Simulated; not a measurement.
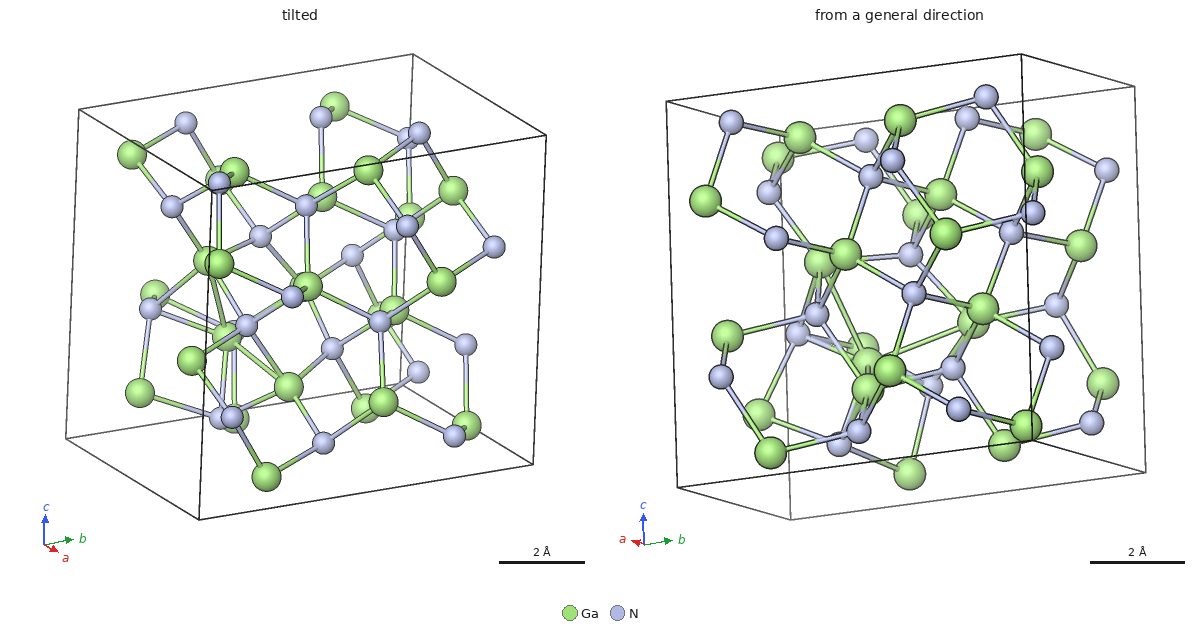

The structure above is drawn in ball-and-stick style and viewed slightly off an axis and from a general direction. Lines trace the edges of the supercell. The host is GaN, in a cell of 48 sites, and the cell carries a charge of +3.

> Identify the point defect.

An interstitial gallium atom. It is bonded to three Ga and three N (about 2.4 Å to Ga, 2.0 Å to N). Some metal-metal contacts may not be counted.

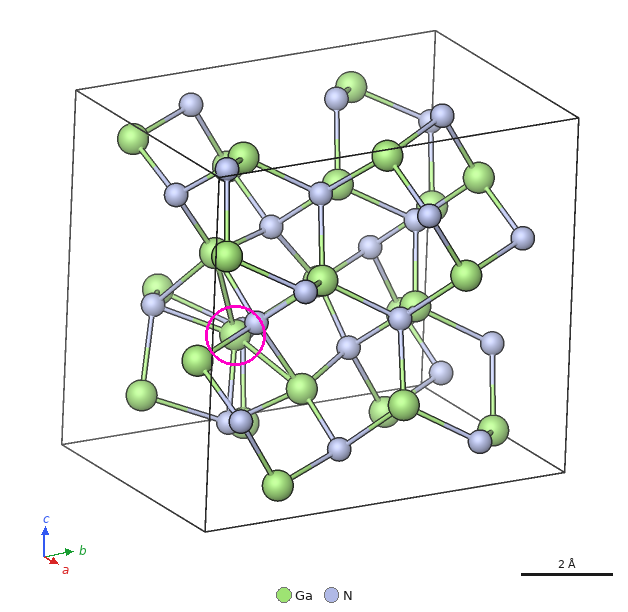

The same cell with a ring at the defect's site.

The atoms were relaxed in the host's cell with DFT PBE, scalar-relativistic, plane waves, PAW.

Timing: the PBE relaxation behind this (49 atoms in its input) took 69 s on 4 threads (processor not recorded). The program was a development build.
